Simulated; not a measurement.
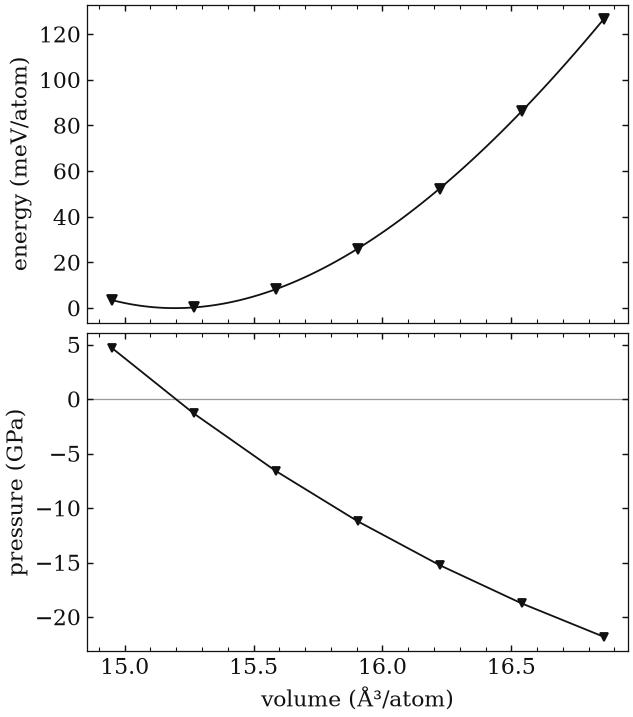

Computed with an electronic-structure code: plane-wave DFT, no spin polarisation; energies at scaled volumes of the given cell, shape and fractions fixed, counted from the fit's minimum, third-order Birch-Murnaghan fit. Level: PBEsol.

k mesh 12×12×12; occupations Fermi–Dirac; smearing width 0.05 eV; potentials built-in PAW; wave cutoff 420 eV; density cutoff 1680 eV.

Cell as given: a = 2.744 Å, b = 2.744 Å, c = 2.744 Å, α = 109.47°, β = 109.47°, γ = 109.47°; 1 atom.

Caption: Energy and pressure against volume for Pt, space group Im-3m (No. 229).

A third-order Birch–Murnaghan fit gives V0 = 15.20 Å³/atom, B0 = 278 GPa and B′ = 5.4. The energy is 4 meV/atom at volume 14.95 Å³/atom and 127 meV/atom at 16.86 Å³/atom; the lowest computed point is at volume 15.27 Å³/atom (0 meV/atom). The pressure falls from 4.71 GPa at volume 14.95 Å³/atom to −21.81 GPa at 16.86 Å³/atom, and changes sign near 15.20 Å³/atom.

Note: spin-orbit coupling left out, heavy elements.

A run of the PBEsol equation of state behind this took 9 s of wall time on one thread of Intel Xeon at 2.3 GHz. The host was shared, and the program was a development build.
